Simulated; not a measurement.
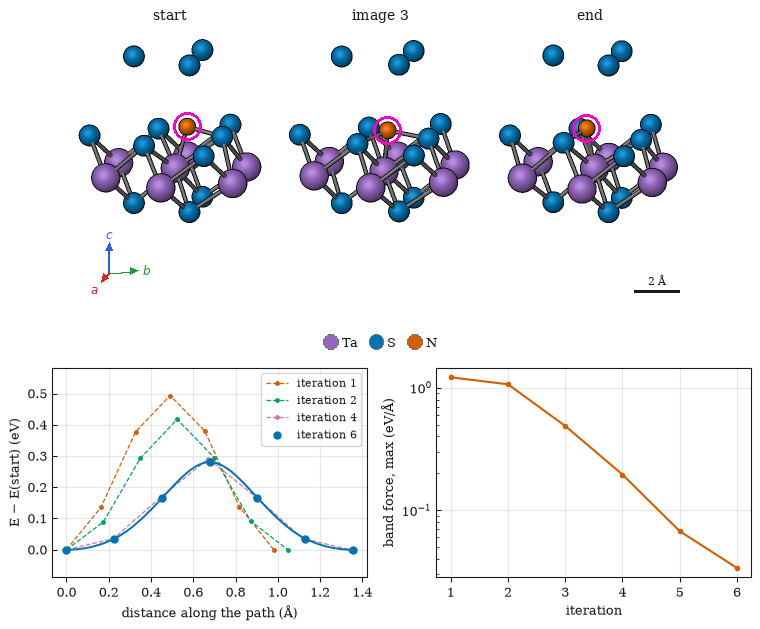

A nudged-elastic-band calculation for a defect cell of composition Ta₄S₈N (13 atoms in the cell). Images are numbered from 0 (start) to 6 (end). The plot follows the band through its iterations. The picture is a ball-and-stick view of the atoms within 4.7 Å of the middle of the path, seen slightly off an axis. The moving atom is ringed, with any periodic copies. Bonds to atoms that aren't drawn are left out.

These are results of DFT PBE, scalar-relativistic, plane waves, PAW, not measurements. Run with plane-wave cutoff 420 eV; k-point mesh 4 × 4 × 4; Gaussian smearing 0.1 eV; 5 movable images; climbing image.

How did the profile develop, and is the result final?

The run is converged, with reservations. The band converged in 6 iterations. The largest component of the band force went from 1.2 to 0.034 eV/Å. The climbing image converged on the top of the path. Its curvatures weren't checked. The first iteration put the highest image at 0.494 eV. The two ends have the same energy, and the highest point, image 3, lies 0.281 eV above the start.

Limits of the set-up: the cell has an odd number of electrons but was run without spin polarisation; the periodic images lie only 6.8 Å apart, so the values are limited by the cell's size.

The run took 5.8 min on 4 threads of AMD EPYC 9R14 (Zen 4), with other jobs on the host, peak memory 2.8 GiB.
